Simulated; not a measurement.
## Band-structure calculation of EuGe3Pt (part 2 of 2)

The same run, continued: EuGe3Pt (I4mm, 5 atoms in the cell); DFT PBE+U, scalar-relativistic, plane waves, PAW, Ueff = 6 eV on Eu f, spin-polarised; cutoff 420 eV, 8×8×8 k-mesh, Gaussian smearing of 0.05 eV, collinear spins. The structure derives from an entry of the Crystallography Open Database.

Geometry of the input (Å; fractional positions):
```
-2.2640  2.2640  5.0922
2.2640  -2.2640  5.0922
2.2640  2.2640  -5.0922
Eu 0.0001  0.0001  -0.0000
Ge 0.4040  0.4040  -0.0000
Ge 0.7572  0.2572  0.5000
Ge 0.2572  0.7572  0.5000
Pt 0.6474  0.6474  -0.0000
```

Output, continued
```
  k-point 2 ↑: bands = ["-85.7771", "-40.0125", "-40.0124", "-40.0011", "-27.4691", "-11.6440", "-11.6271", "-11.6200", "-11.6135", "-11.6031", "-11.5765", "-11.5482", "-11.5368", "-11.5346", "-11.5223", "-11.4583", "-11.4377", "-11.4284", "-11.4102", "-11.4100", "-6.3947", "-6.3561", "-6.3488", "1.9558", "4.7026", "5.5529", "7.5318", "8.3599", "8.8879", "9.3010", "9.5660", "10.1961", "10.8091", "10.9042", "10.9348", "10.9435", "10.9819", "11.0092", "11.0535", "11.2146", "11.3205", "11.6946", "13.4538", "14.5845", "15.2885", "16.5765", "16.7664", "16.9453", "17.4890", "18.1635", "18.4328", "19.2795", "19.3622", "20.6212", "21.2704", "22.2017", "23.0556", "23.6617", "24.2952", "25.9023", "26.0611", "26.2930", "26.5206", "26.5250"]
  k-point 58 ↓: bands = ["-85.7845", "-40.0196", "-40.0196", "-40.0142", "-24.3352", "-11.6484", "-11.6448", "-11.6185", "-11.6129", "-11.6129", "-11.5570", "-11.5489", "-11.5376", "-11.5376", "-11.5298", "-11.4610", "-11.4463", "-11.4255", "-11.4134", "-11.4134", "-4.1589", "-3.9853", "-3.9853", "1.7375", "4.5258", "5.5009", "8.3709", "8.3774", "8.3774", "9.5677", "10.3023", "10.3023", "10.4962", "12.4516", "14.9493", "14.9493", "15.0559", "15.2089", "15.3915", "15.9433", "15.9433", "16.2466", "17.1382", "18.0939", "18.4117", "18.4117", "19.7435", "20.9961", "21.7170", "21.7170", "21.8208", "21.8248", "21.8248", "21.9111", "22.0858", "23.0299", "24.0365", "24.0365", "24.2171", "25.1092", "25.1092", "26.1548", "28.5510", "29.3024"]
Occupation matrices written to [file]
--- Löwdin populations: 5 sites ---
  site symbol       q [e]    m [muB]
     0     Eu     16.9490     7.0895
     1     Ge     14.1042    -0.0173
     2     Ge     14.0803    -0.0223
     3     Ge     14.0803    -0.0223
     4     Pt     17.5919    -0.0174
  spilling = 0.002525 (of n_electrons = 77.000000)
--- Bader charges: 5 sites ---
  site symbol  charge [e]  shift [e]    m [muB]
     0     Eu      1.2727     0.0000     6.9846
     1     Ge     -0.2384     0.0003     0.0120
     2     Ge      0.0500     0.0008     0.0039
     3     Ge      0.0500     0.0008     0.0039
     4     Pt     -1.1343     0.0020     0.0043
  estimated error of the sums over rays = 9.4e-4 e
--- Occupation matrices: 1 shell (run DFT+U table (all-electron-ortho-atomic); ε = 1.39e-4) ---
  Eu0 f_4F: site group C4v (4mm)
  Eu0 f_4F up     Tr n = 6.9645  λ = 0.992 0.993 0.993 0.995 0.996 0.997 0.997  [xyz 1.00 B2(1.00) | 2× xz2 0.29 E(1.00) | z(x2-y2) 1.00 B1(1.00) | z3 1.00 A1(1.00) | 2× x(x2-3y2) 0.29 E(1.00)]
  Eu0 f_4F dn     Tr n = 0.0125  λ = 0.001 0.001 0.002 0.002 0.002 0.002 0.002  [2× xz2 0.33 E(1.00) | 3× xyz 0.33 E(0.67) | z3 1.00 A1(1.00) | z(x2-y2) 1.00 B1(1.00)]
  Tr n, λ and their labels are of the run-group-symmetrised matrices; stabiliser: 8 of 16 elements of G0×{1,Θ} (closed), max defect 2.7e-15 at τ = 2.9e-5
```

File bader_charges.tsv
```
# site	symbol	x_ang	y_ang	z_ang	partial_charge_e	electrons	volume_ang3	relative_density_drop	shared_charge_e	partial_wave_shift_e	spin_moment_mub
# quadrature_error_electrons = 9.4e-4
0	Eu	0.0000	0.0000	0.0010	1.27275	61.72725	20.81	-	1.27275	0.00000	6.98461
1	Ge	0.0000	0.0000	4.1147	-0.23842	32.23842	20.73	-	-0.23842	0.00032	0.01200
2	Ge	0.0000	2.2640	2.6189	0.04997	31.95003	18.99	-	0.04997	0.00083	0.00387
3	Ge	2.2640	0.0000	2.6189	0.04998	31.95002	18.99	-	0.04998	0.00083	0.00387
4	Pt	0.0000	0.0000	6.5928	-1.13428	79.13428	24.89	-	-1.13428	0.00197	0.00426
```

File populations.tsv
```
# site	symbol	l	j	q_up	q_dn
# orbitals = lowdin
# n_electrons = 77.000000
# spilling = 0.002525
# projection_atom_Eu: [Kr 4d10] 4f7 5s2 5p6 5d0 6s2
# projection_atom_Ge: [Ar] 3d10 4s2 4p2
# projection_atom_Pt: [Kr 4d10 4f14] 5s2 5p6 5d9 6s1
0	Eu	0_5S	-	0.979796	0.983306
0	Eu	0_6S	-	0.192672	0.174096
0	Eu	1_5P	-	2.990402	2.983879
0	Eu	2_5D	-	0.887600	0.772464
0	Eu	3_4F	-	6.968730	0.016004
1	Ge	0_4S	-	0.705412	0.710094
1	Ge	1_4P	-	1.339343	1.352035
1	Ge	2_3D	-	4.998682	4.998638
2	Ge	0_4S	-	0.742556	0.747865
2	Ge	1_4P	-	1.287470	1.304537
2	Ge	2_3D	-	4.998936	4.998898
3	Ge	0_4S	-	0.742556	0.747865
3	Ge	1_4P	-	1.287470	1.304537
3	Ge	2_3D	-	4.998936	4.998898
4	Pt	0_5S	-	0.977808	0.977608
4	Pt	0_6S	-	0.348277	0.353322
4	Pt	1_5P	-	2.993606	2.993463
4	Pt	2_5D	-	4.467554	4.480290
```

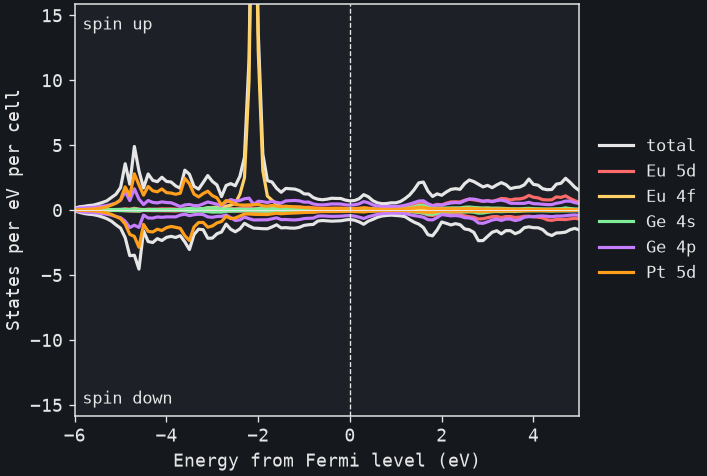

**Figure 1.** Density of states (projected on Löwdin-orthogonalised atomic shells), with energies from the Fermi level. There are states at the Fermi level: a metal at this level of theory.

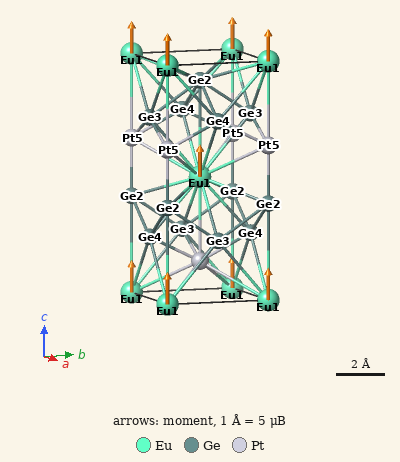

**Figure 2.** Magnetic moments of the sites as orange arrows (ball-and-stick view of the cell 2 times as large as that of the calculation, set on its symmetry axes, seen slightly off an axis; atoms are numbered from 1 in the order of the input); small moments hardly show. The run is collinear, so the axis drawn is arbitrary. Site moments: Eu1 (6.93 μB). They are counted near the atoms and needn't add up to the moment of the cell.

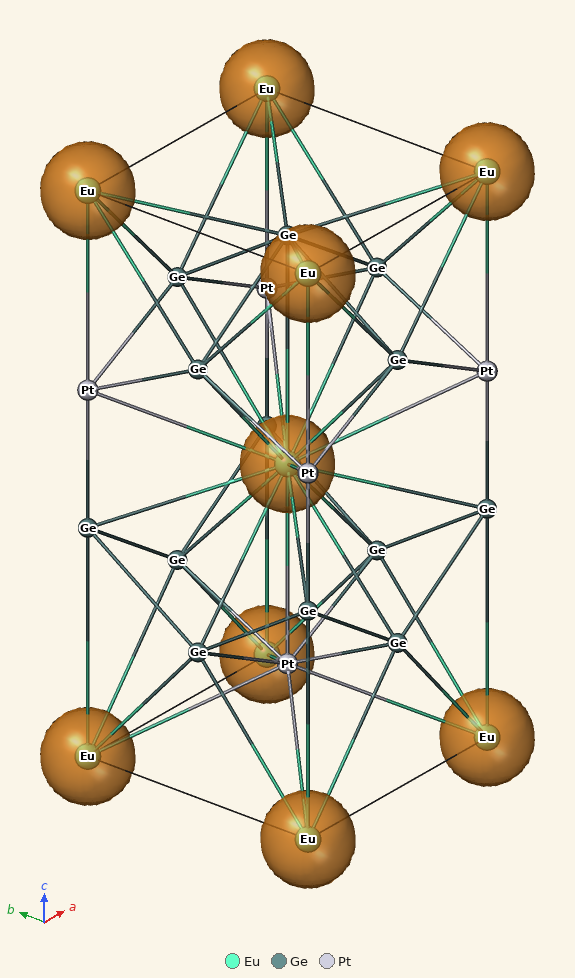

**Figure 3.** Isosurface of the spin density (up minus down) at +0.6 e/Å³ (orange), seen at an oblique angle. Sticks mark near contacts. The outline is the cell set on symmetry axes. The cell of the calculation (5 atoms) carries 7.0 μB net. In a PAW calculation such maps are meaningful between the atoms, not at the nuclei.

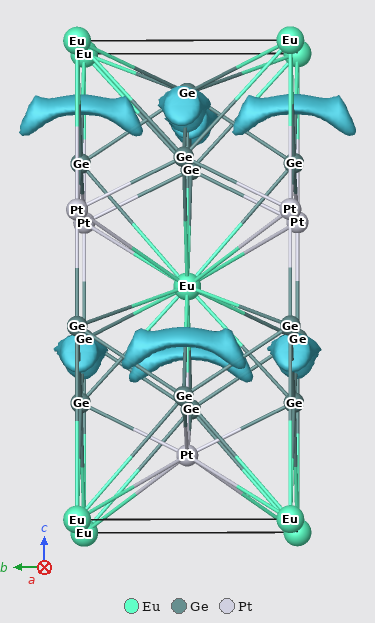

**Figure 4.** Isosurface of the ELF at 0.55 (cyan), seen at an oblique angle. Only the valence region is drawn (cores and ρ < 0.01 e/Å³ removed). Sticks mark near contacts. The outline is the cell set on symmetry axes. Along the contacts the grid gives the following. Ge–Pt (2.48 Å): the ELF is about 0.40 at the midpoint; no localised pair between them. Ge–Ge (2.71 Å): the ELF is about 0.60 at the midpoint (no localised pair between them).

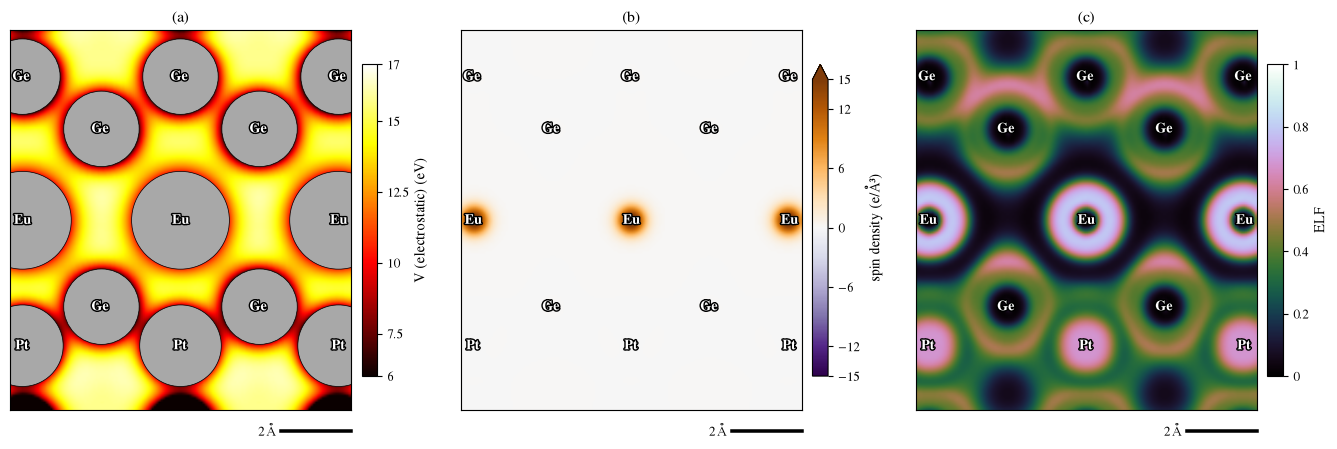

**Figure 5.** (a) electrostatic potential (local pseudopotential plus Hartree) felt by an electron; (b) spin density (up minus down); (c) ELF on the (100) plane of the conventional cell. Grey discs, where drawn, cover atomic cores. The section cuts through Eu, Ge and Pt sites. Ge–Ge (2.71 Å): the ELF is about 0.60 at the midpoint (no localised pair between them). Eu–Ge (3.35 Å): the ELF is about 0.10 at the midpoint (no localised pair between them). Ge–Pt (2.53 Å): the ELF is about 0.40 at the midpoint; no shared electron pair. Eu–Ge (3.46 Å): the ELF is about 0.10 at the midpoint; no shared electron pair. The strong features right at Eu and Pt lie inside the PAW spheres (semicore, d or f shells) and say nothing about bonding. The cell of the calculation (5 atoms) carries 7.0 μB net. Outside the cores the potential energy rises away from the atoms and is highest about 2.0 Å from the nearest atoms; outside the discs it spans about 9 eV, and its zero is arbitrary.

The run behind this (5 atoms in its input, 2 SCF iterations) took 2.2 min of wall time on 4 threads of Arm Neoverse V2, with a peak memory of 1.9 GiB. Command: `dft run input.yaml --threads 4 --pin off --max-ram 7168MiB --backend cpu --events-out ev --progress --plain --runs-dir out`. The host was shared with other jobs. The program was a development build.
